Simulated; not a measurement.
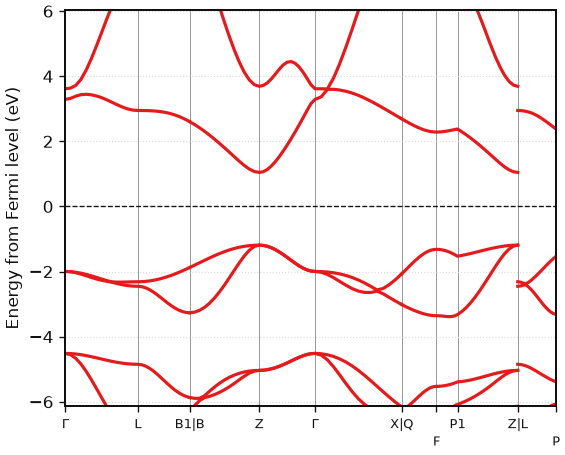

Band structure. Energies are counted from the Fermi level.

This input was run:

```yaml
crystal:
  lattice:
    - [1.604761016, 0.9265092046, 3.4939788749]
    - [-1.604761016, 0.9265092046, 3.4939788749]
    - [0.0, -1.8530184092, 3.4939788749]
  atoms:
    - { symbol: Mg, position: [0.0, 0.0, 0.0] }
    - { symbol: O, position: [0.571214, 0.571214, 0.571214] }
    - { symbol: O, position: [0.428786, 0.428786, 0.428786] }
hamiltonian:
  xc: pbesol
  pseudopotentials: { kind: paw }
kpoints:
  mp_grid: { grid: [10, 10, 10] }
  band_path:
    path:
      - [[0.0, 0.0, 0.0], [0.5, 0.0, 0.0], [0.5, 0.2135445148, -0.2135445148]]
      - [[0.7864554852, 0.5, 0.2135445148], [0.5, 0.5, 0.5], [0.0, 0.0, 0.0], [0.3567722574, 0.0, -0.3567722574]]
      - [[0.6432277426, 0.3567722574, 0.0], [0.5, 0.5, 0.0], [0.6432277426, 0.6432277426, 0.2135445148], [0.5, 0.5, 0.5]]
      - [[0.5, 0.0, 0.0], [0.7864554852, 0.3567722574, 0.3567722574]]
    npoints: 14
scf:
  occupations: { method: fermi_dirac, width: 0.05 }
  n_extra_bands: 7
output:
  forces: true
  stress: true
  eigenvalues: true
  fatbands: true
```

System: MgO2, space group R-3m (No. 166), 3 atoms in the primitive cell.

Method: PBEsol, built-in PAW, no spin polarisation, no spin-orbit coupling, 10×10×10 k mesh, 420 eV cutoff, Fermi-Dirac smearing of 0.05 eV.

**Is there a gap? Give its size, its kind and where the band edges lie.**

A semiconductor. The gap along this path is 2.23 eV and direct: both edges lie at Z.

**What are the direct gaps at P, P1 and Γ?**

The direct gaps are 3.91 eV at P, 3.91 eV at P1 and 5.29 eV at Γ.

The PAW data sets were made with another functional. LDA, GGA and most meta-GGA functionals understate gaps. The cell is at −5 GPa in this functional. The cell comes from a database of computed structures, and whether it is the stable form of this composition wasn't checked. In reduced coordinates of the cell that was run, L is (0.5, 0, 0), B1 is (0.5, 0.214, −0.214), B is (0.786, 0.5, 0.214), Z is (0.5, 0.5, 0.5), X is (0.357, 0, −0.357), Q is (0.643, 0.357, 0), F is (0.5, 0.5, 0), P1 is (0.643, 0.643, 0.214) and P is (0.786, 0.357, 0.357).

Cost: a run of the PBEsol band structure behind this (3 atoms in its input) took 4.5 s (wall time) on one thread of Intel Xeon at 2.3 GHz, with a peak memory of 0.37 GiB. Launch command: `dft run input.yaml --threads 1 --pin off --max-ram 3584MiB --backend cpu --events-out ev --progress --plain --runs-dir out`. The host was shared with other jobs. The program was a development build.
